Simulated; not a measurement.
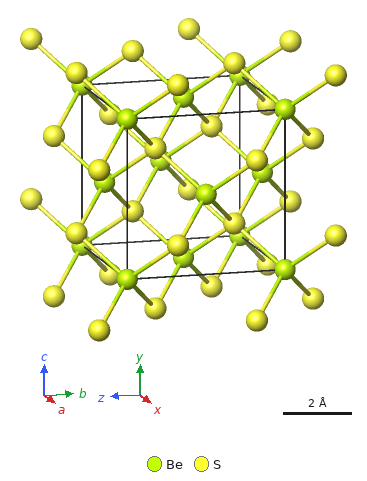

A scan of a crystal of BeS (F-43m): the cell is strained equally along x and y and separately along z, with the atoms kept at their fractional coordinates. x, y and z are the Cartesian axes of the input. The picture shows the reference cell. Style: ball-and-stick. Shown: the conventional cell (4 times the calculation's cell), slightly off an axis. Lengths and directions refer to the drawn axes.

Theory: DFT PBE, scalar-relativistic, plane waves, PAW. Settings: plane-wave cutoff 420 eV; k-point mesh 8 × 8 × 8; occupations gaussian; smearing width 0.05 eV; no spin polarisation. Energies (free energies at the smearing named) are counted from the cell as listed in its source, which wasn't relaxed.

```xyz
2
Lattice="0.0000 2.4250 2.4250 2.4250 0.0000 2.4250 2.4250 2.4250 0.0000" Properties=species:S:1:pos:R:3 pbc="T T T"
Be    0.0000    0.0000    0.0000
S     3.6375    3.6375    3.6375
```

> Predict the energy profile on a grid with rows −0.030, −0.015, 0.000, 0.015, 0.030 and columns −0.030, −0.015, 0.000, 0.015, 0.030 (strain along x and y; strain along z).

Rows: strain along x and y; columns: strain along z; values in meV/atom.

```csv
,−0.030,−0.015,0.000,0.015,0.030
−0.030,50.7,37.3,27.7,21.9,19.7
−0.015,25.5,15.4,8.8,5.8,6.2
0.000,10.8,3.7,0.0,−0.4,2.3
0.015,5.7,1.4,0.3,2.3,7.2
0.030,9.4,7.7,9.0,13.1,20.1
```

In pairs of (strain along x and y; strain along z): the lowest computed point lies at (0.000, 0.015) (−0.4 meV/atom), the highest at (−0.030, −0.030) (50.7 meV/atom). The valley is tilted: raising the in-plane strain is made harder by raising the strain along z. Over the ranges scanned the energy rises more along the first axis, the in-plane strain. The pressure runs from −5.9 GPa at (0.030, 0.030) to 12.2 GPa at (−0.030, −0.030).

Timing: 25 of the runs behind this (PBE single point; inputs of 2 atoms) needed 0.66 to 1.2 s of wall time each (median 1.1 s), on one thread (processor not recorded). The program was a development build.
